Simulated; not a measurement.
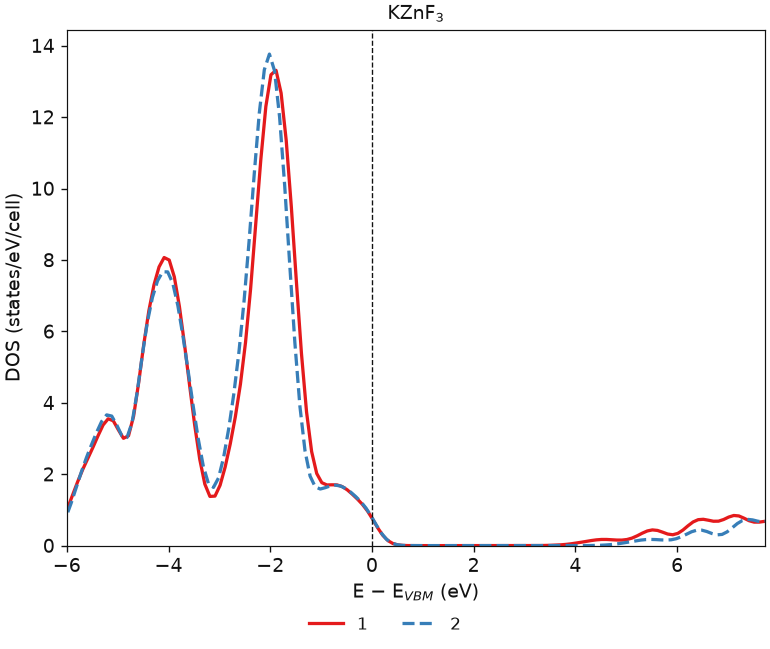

Total densities of states of cubic perovskite-type KZnF₃, space group Pm-3m (No. 221), 5 atoms in the cell (cubic a = 4.050 Å), by two methods on the same cell. The DOS curves are built from the levels of the k mesh with Gaussians 0.55 eV wide, which also blur the band edges; ripples of that width can come from the mesh. Each is counted from its own valence-band top.

Question: Which curve is which? The methods: PBEsol, r2SCAN.

Answer: 1 is PBEsol; 2 is r2SCAN. PBEsol gives a gap of 3.73 eV and r2SCAN gives a gap of 4.67 eV.

Settings. PBEsol: all-electron LAPW, no spin polarisation, no spin-orbit coupling, 7×7×7 k mesh, Fermi-Dirac smearing of 0.05 eV. r2SCAN: all-electron LAPW, no spin polarisation, no spin-orbit coupling, 7×7×7 k mesh, Fermi-Dirac smearing of 0.05 eV.

Gaps are the smallest over all k points computed. The mesh misses the band edges, which the band path finds closer together. LDA, GGA and most meta-GGA functionals understate gaps.

Wall time of the runs with 5 atoms in the input: PBEsol band structure, 5.7 s; r2SCAN band structure, 6.6 s. They ran on 4 threads of Intel Xeon 6975P-C (Granite Rapids). Each time covers all that its run computed. The hosts were shared with other jobs. The program was a development build.
